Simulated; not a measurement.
A periodic structure is given below.

```cif
data_structure
_symmetry_space_group_name_H-M 'P 1'
_symmetry_Int_Tables_number 1
_cell_length_a 3.8602
_cell_length_b 3.8602
_cell_length_c 22.4591
_cell_angle_alpha 90.000
_cell_angle_beta 90.000
_cell_angle_gamma 90.000
_cell_volume 334.67
loop_
_atom_site_label
_atom_site_type_symbol
_atom_site_fract_x
_atom_site_fract_y
_atom_site_fract_z
_atom_site_occupancy
In1 In 0.50000 0.50000 0.37765 1
P1 P 0.00000 0.00000 0.37765 1
In2 In 0.00000 0.00000 0.49966 1
P2 P 0.50000 0.50000 0.49723 1
In3 In 0.50000 0.50000 0.61551 1
P3 P 0.00000 0.00000 0.62235 1
```

**What does this file describe?**

The stoichiometry is InP. With Z = 3, the cell contains 3 In, 3 P. In takes three kinds of site: 1b with five P in a square pyramidal arrangement at 2.69 to 2.73 Å; 1a with six P in an octahedral arrangement at 2.73 to 2.76 Å; 1b with five P in a square pyramidal arrangement at 2.66 to 2.73 Å. P takes three kinds of site: 1a with five In in a square pyramidal arrangement at 2.73 to 2.74 Å; 1b with six In in an octahedral arrangement at 2.66 to 2.73 Å; 1a with five In in a square pyramidal arrangement at 2.73 to 2.76 Å. The bonds build InP layers parallel to (001).

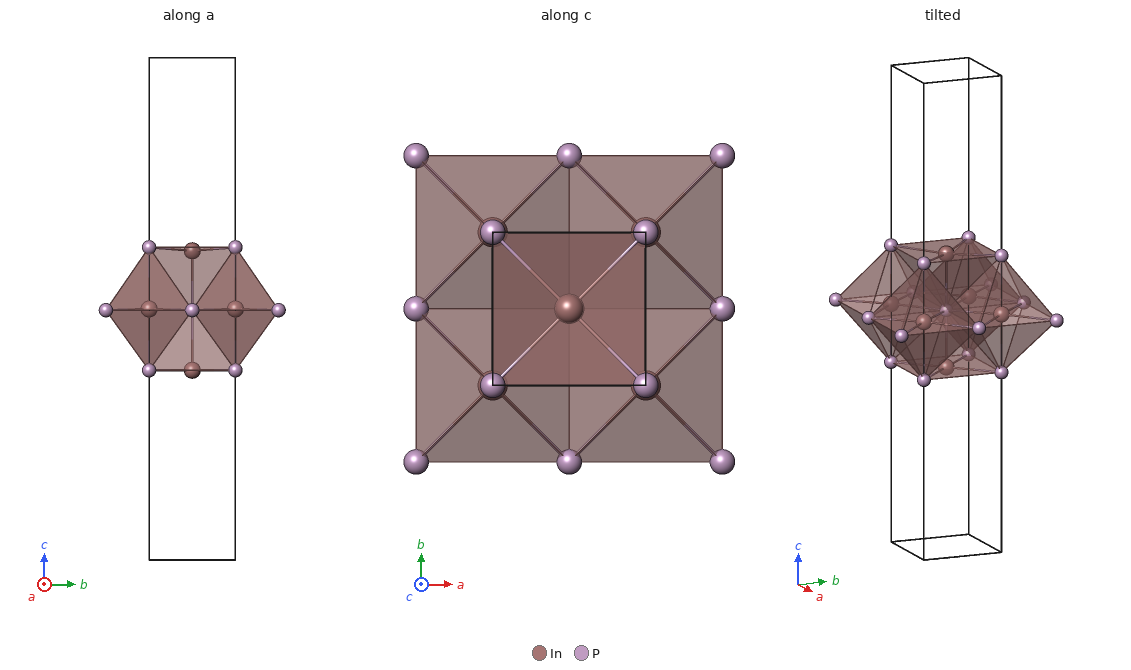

A polyhedral rendering, viewed along the a axis, along the c axis and slightly off an axis. The box is the simulation cell; atoms on or close to its faces, edges and corners are drawn wherever they repeat. Some atoms of the next cells are drawn as well. Colours: indium brown, phosphorus pink.

It goes back to a structure as deposited in the Crystallography Open Database, from which, or from its relaxed cell, a slab was cut. The atoms were relaxed in a fixed cell with DFT PBEsol, scalar-relativistic, plane waves, PAW, but for two held in place.

Cost: a run of the PBEsol relaxation behind this (6 atoms in its input) took 31 s (wall time) on 2 threads of Intel Xeon Platinum 8488C (Sapphire Rapids), with a peak memory of 0.63 GiB. Command: `dft run input.yaml --threads 2 --pin off --max-ram 5120MiB --backend cpu --events-out ev --progress --plain --runs-dir out`. The host was shared, and the program was a development build.
